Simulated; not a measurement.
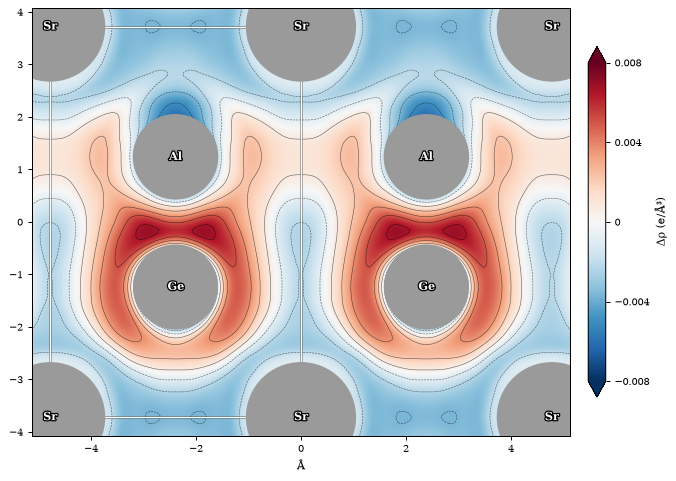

SrAlGe: difference of two self-consistent densities at the same geometry, ρ(r2SCAN) − ρ(PBE), on the (110) plane of the conventional cell. Grey discs cover the cores, where the PAW densities can't be compared. Cores are masked to 1.0 Å (Sr), 0.8 Å (Al) and 0.8 Å (Ge).

Space group P-6m2. The cell comes from a database of computed structures, not from a measurement.

Both runs: unnamed code, scalar-relativistic, plane waves and PAW, same cutoff, k-points and PAW files (made with PBE).

```xyz
3
Lattice="4.2965 0.0000 0.0000 -2.1483 3.7209 0.0000 0.0000 0.0000 4.7790" Properties=species:S:1:pos:R:3 pbc="T T T"
Sr    0.0000    0.0000    0.0000
Al    2.1483    1.2403    2.3895
Ge    0.0000    2.4806    2.3895
```

What differs between the two levels of theory?

Against PBE, and outside the masked cores, the largest gain, 0.007 e/Å³, lies 1.2 Å from a germanium nucleus and 1.5 Å from an aluminium one, and the largest loss, 0.005 e/Å³, lies 0.9 Å from an aluminium nucleus.
- Bader charges are Sr +1.26, Al +0.93 and Ge −2.20 e with PBE and Sr +1.33, Al +1.03 and Ge −2.37 e with r2SCAN. Among metals such charges hang on how the charge between the atoms is shared out.
- At this volume the pressure is 1 GPa with PBE and 0 GPa with r2SCAN.

Run times: 89 s (r2SCAN) and 79 s (base cell), on 1 thread of Arm Neoverse N1, on a shared host.
